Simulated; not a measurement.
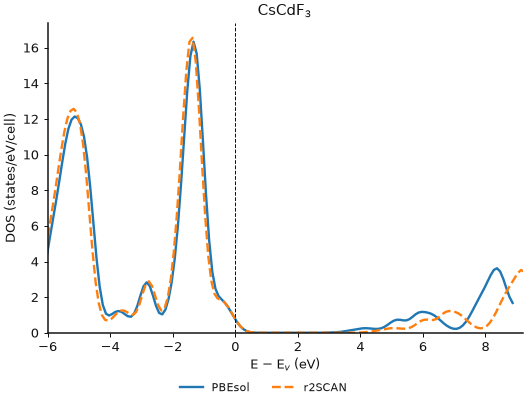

Total densities of states of cubic perovskite-type CsCdF₃, space group Pm-3m (No. 221), 5 atoms in the cell (cubic a = 4.487 Å), by two methods on the same cell. The DOS curves are built from the levels of the k mesh with Gaussians 0.55 eV wide, which also blur the band edges; ripples of that width can come from the mesh. Each is counted from its own valence-band top.

Question: How do the methods compare?

Answer: PBEsol gives a gap of 3.19 eV and r2SCAN gives a gap of 4.13 eV.

Settings. PBEsol: built-in PAW, no spin polarisation, no spin-orbit coupling, 6×6×6 k mesh, 420 eV cutoff, Fermi-Dirac smearing of 0.05 eV. r2SCAN: built-in PAW, no spin polarisation, no spin-orbit coupling, 6×6×6 k mesh, 500 eV cutoff, Fermi-Dirac smearing of 0.05 eV.

Gaps are the smallest over all k points computed. The PAW data sets were made with another functional. LDA, GGA and most meta-GGA functionals understate gaps. The cell is a database's computed one.

Wall-clock times with 5 atoms in the input: PBEsol band structure, 7.3 s; r2SCAN band structure, 14 s. They ran on 2 threads of Arm Neoverse V1. This isn't a like-for-like benchmark. The hosts were shared with other jobs. The program was a development build.
